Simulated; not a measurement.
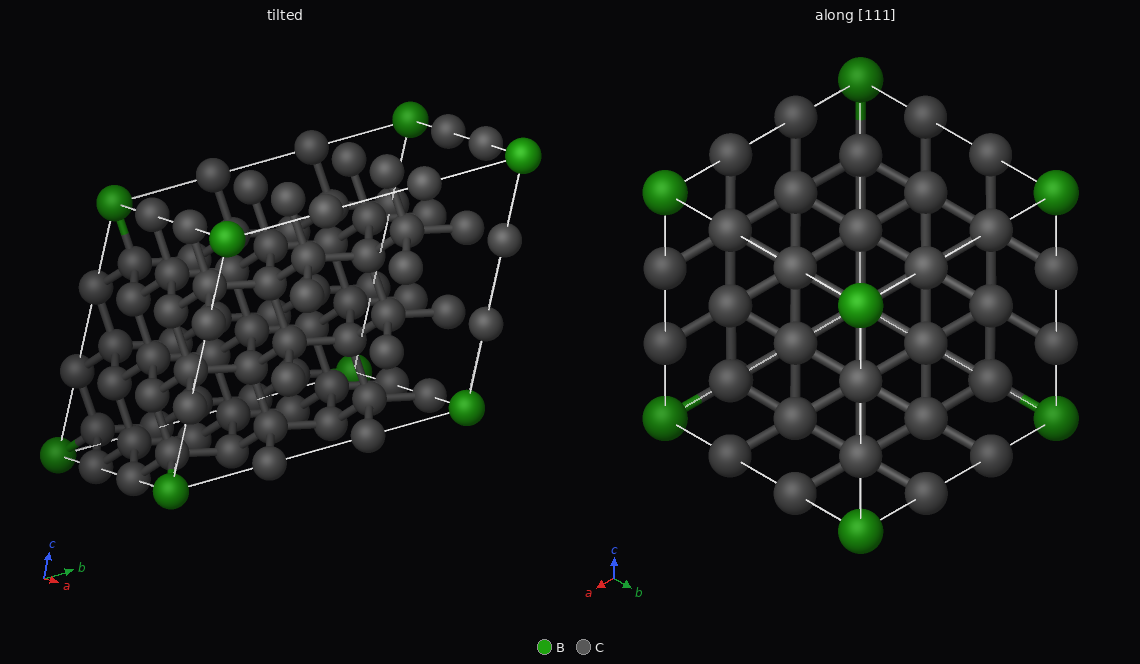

We look at a ball-and-stick model of the crystal slightly off an axis and along [111]. The parallelepiped is the simulation cell.

Notes on the structure:

It has the composition BC53. Space group F-43m (No. 216), lattice face-centred cubic. Counting shared atoms by their share gives 1 B, 53 C, or 54 atoms. Each B has four C in a tetrahedral arrangement. The numbers of neighbours within bonding distance are C 4. The bonds build a three-dimensional framework.

The cell started as a measured structure from the Crystallography Open Database, repeated into a supercell with a point defect put in. The atoms were relaxed in a fixed cell with the program, DFT, PBE, plane-wave PAW, scalar-relativistic.

The run behind this (54 atoms in its input) took 68 s (wall time) on one thread of Arm Neoverse V2, with a peak memory of 0.72 GiB. The host was shared with other jobs. The program was a development build.
